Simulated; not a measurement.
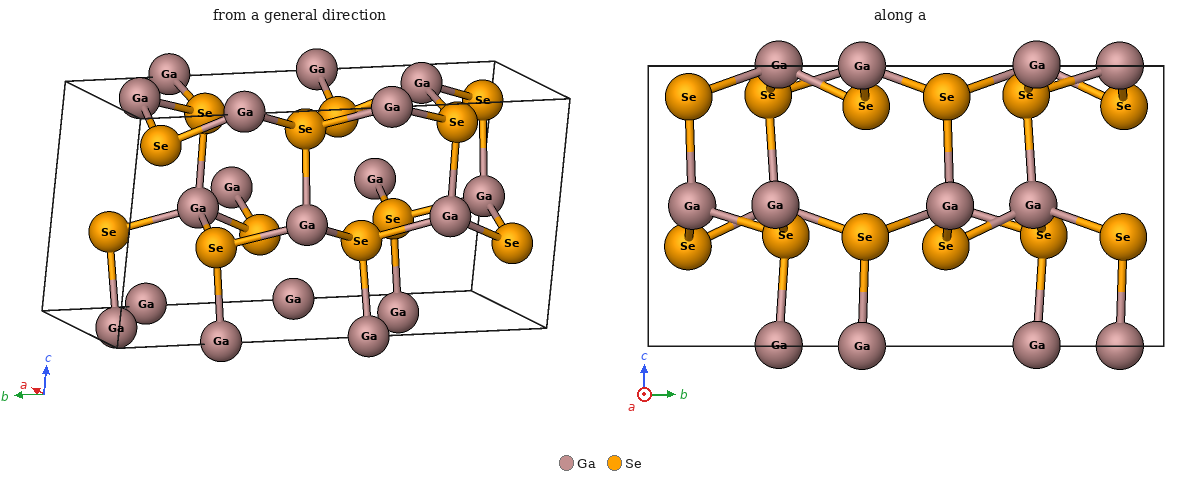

A ball-and-stick rendering, viewed from a general direction and along the a axis. One conventional unit cell is outlined, and atoms on its boundary appear in each equivalent place.

> Work out the formula from the picture.

Ga₂Se₃. The cell holds 8 Ga, 12 Se, counting shared atoms by their share.

> Describe the coordination of Ga.

Four Se in a distorted tetrahedral arrangement.

> How far does the bonding extend?

The bonds build a three-dimensional framework.

Provenance: a structure as deposited in the Crystallography Open Database. The cell was then strained or its atoms displaced on purpose. The atoms were relaxed in a fixed cell with DFT, PBE, plane-wave PAW, scalar-relativistic, frozen cores.

Time and hardware: the run behind this (10 atoms in its input) took 79 s on 4 threads of Intel Xeon 6975P-C (Granite Rapids), with a peak memory of 2.5 GiB. The host was shared, so the time is rough. The program was a development build.
